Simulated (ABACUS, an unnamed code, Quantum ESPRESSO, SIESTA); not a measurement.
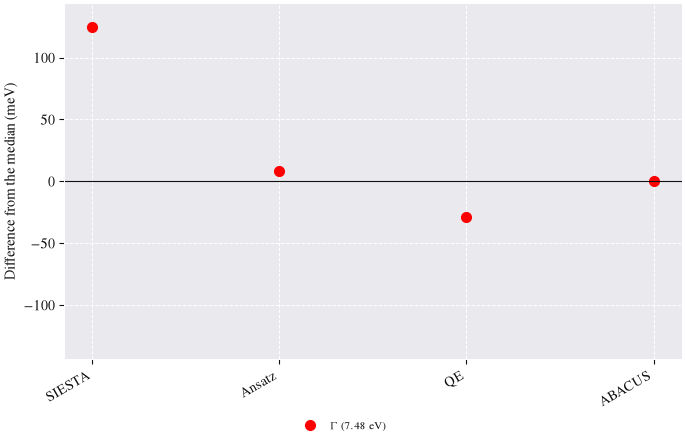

Direct gap at Γ, for N, space group P2_13 (No. 198), 8 atoms in the cell; cubic a = 5.815 Å. Four programs ran PBE (no spin polarisation, no spin-orbit coupling) on the same cell and 5×5×5 k mesh. The plot shows each result less the median of the plane-wave runs, which the legend gives.

**What spread should one expect between these programs?**

The plane-wave programs (unnamed code, ABACUS and Quantum ESPRESSO) agree within 37 meV at this point. SIESTA departs by +125 meV (at Γ).

```
         program         kind  valence electrons  Γ (eV)
          SIESTA  local basis                 40   7.603
         unnamed  plane waves                 40   7.486
Quantum ESPRESSO  plane waves                 40   7.449
          ABACUS  plane waves                 40   7.478
```

Settings. PseudoDojo 0.4 standard (PBE files), DZP (energy shift 0.003 Ry) basis, Fermi-Dirac smearing of 0.05 eV (SIESTA). Unnamed-code PAW, 420 eV cutoff, Gaussian smearing of 0.1 eV (unnamed code). SSSP 1.3 efficiency PBE, 816 eV cutoff, Fermi-Dirac smearing of 0.05 eV (Quantum ESPRESSO 7.5). PseudoDojo NC SR 0.4.1 PBE standard, 1143 eV cutoff, Fermi-Dirac smearing of 0.05 eV (ABACUS).

LDA, GGA and most meta-GGA functionals understate gaps. SIESTA: the basis of atomic orbitals isn't converged, which shifts gaps and empty levels.

Wall time with 8 atoms in the input: PBE single point in the unnamed code, 1.8 s on 4 threads. The hosts were shared, and the unnamed code was a development build.
